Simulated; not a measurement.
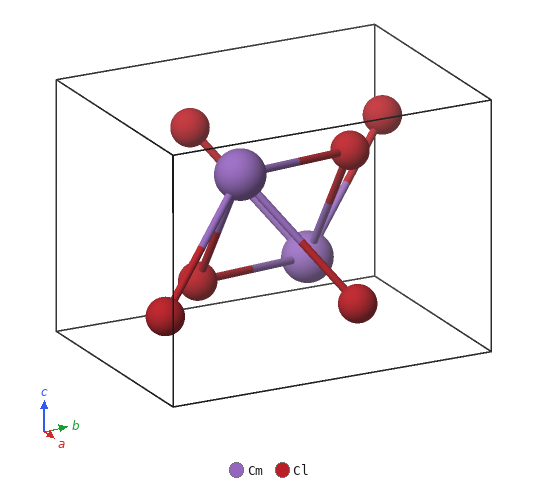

Shown here is a ball-and-stick view of the crystal, taken slightly off an axis. The wireframe shows the conventional unit cell.

Cell parameters: a = 7.37 Å, b = 7.37 Å, c = 4.18 Å, α = 90.00°, β = 90.00°, γ = 120.00°.

**Formula?**

CmCl₃. The cell holds 2 Cm, 6 Cl, counting shared atoms by their share.

**Which of the 230 space groups is it?**

P6_3/m (No. 176), with Cm on 2c and Cl on 6h.

**What kind of network do the bonds form?**

The bonds build a three-dimensional framework.

The structure comes from a structure as deposited in the Crystallography Open Database. Earlier steps of the study may have refined or changed the cell and positions. A calculation with the program used it as input.

The run behind this (8 atoms in its input) needed 16 s of wall time on 2 threads of Arm Neoverse V1, with a peak memory of 0.52 GiB. The host was shared, and the program was a development build.
